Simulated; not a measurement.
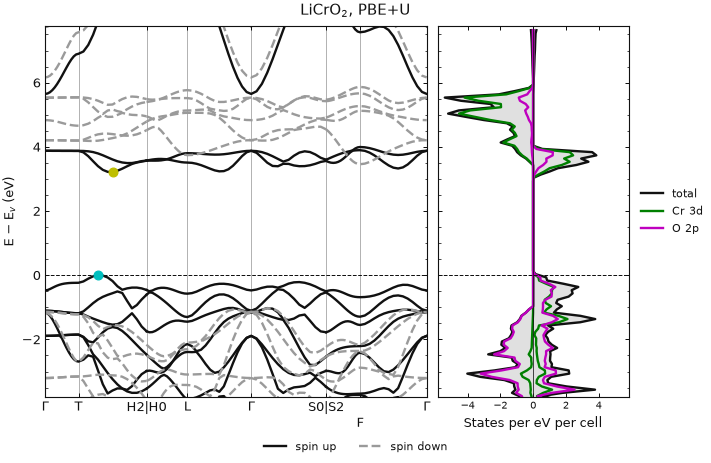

Describe the figure.

Band structure and density of states of LiCrO₂, space group R-3m, 4 atoms in the cell. DFT PBE+U, scalar-relativistic, plane waves, PAW, Ueff = 3.7 eV on Cr d, spin-polarised, 12×12×12 k mesh, 420 eV cutoff, Gaussian smearing of 0.02 eV. Energies are counted from the top of the valence band. The partial curves are projected on Löwdin-orthogonalised atomic shells. Spin-down states are drawn negative.

A wide-gap semiconductor or insulator. The gap along this path is 3.21 eV and indirect, from the valence-band top between T and H2 to the conduction-band bottom between T and H2; the smallest direct gap is 3.29 eV, between T and H2. The top filled level has spin up and the bottom empty one spin up. Points of the k mesh off the path narrow it to 3.04 eV. By projected weight, the top eV of the valence band is Cr 3d (50 %) and O 2p (50 %); the bottom eV of the conduction band is Cr 3d (70 %) and O 2p (25 %). The two spin channels differ: the cell has a net moment of 3.0 μB, with spin up in the majority.

The run may have settled in a state above the lowest, so this need not be the ground state.

Timing: the PBE+U single point behind this (4 atoms in its input) needed 80 s of wall time on one thread of Intel Xeon Platinum 8375C (Ice Lake), with a peak memory of 0.9 GiB. Launch command: `dft run input.yaml --threads 1 --pin off --max-ram 2560MiB --backend cpu --events-out ev --progress --plain --runs-dir out`. The host was shared with other jobs. The program was a development build.
